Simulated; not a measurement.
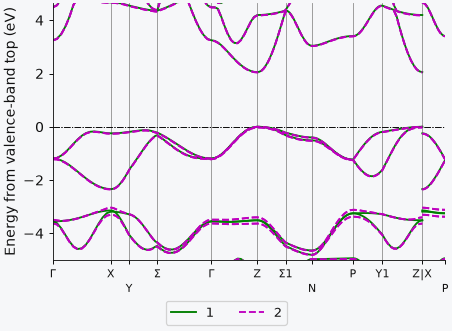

Band structures of BaO$_{2}$, space group I4/mmm (No. 139), 3 atoms in the primitive cell (a = 3.802 Å, c = 6.779 Å (tetragonal axes)), by two methods on the same cell. Each is counted from its own valence-band top.

> Which curve is which? The methods: LDA, LDA+SOC.

1 is LDA; 2 is LDA+SOC. LDA gives a gap of 2.05 eV along the path and LDA+SOC gives a gap of 2.04 eV along the path. Spin-orbit coupling splits levels that are degenerate without it.

Settings. LDA: built-in PAW, no spin polarisation, no spin-orbit coupling, 10×10×10 k mesh, 420 eV cutoff, Fermi-Dirac smearing of 0.05 eV. LDA+SOC: built-in PAW, spin-orbit coupling, no magnetisation, 7×7×7 k mesh, 420 eV cutoff, Fermi-Dirac smearing of 0.05 eV.

In reduced coordinates of the cell that was run, X is (0, 0, 0.5), Y is (−0.157, 0.157, 0.5), Σ is (−0.329, 0.329, 0.329), Z is (0.5, 0.5, −0.5), Σ1 is (0.329, 0.671, −0.329), N is (0, 0.5, 0), P is (0.25, 0.25, 0.25) and Y1 is (0.5, 0.5, −0.157). The cell is at −5 GPa in LDA+SOC and −5 GPa in LDA. The PAW data sets were made with another functional. LDA, GGA and most meta-GGA functionals understate gaps.

Wall time of the runs with 3 atoms in the input: LDA band structure, 11 s; LDA band structure with spin-orbit coupling, 37 s. They ran on one thread of Intel Xeon at 2.3 GHz. Each time covers all that its run computed. The hosts were shared, and the program was a development build.
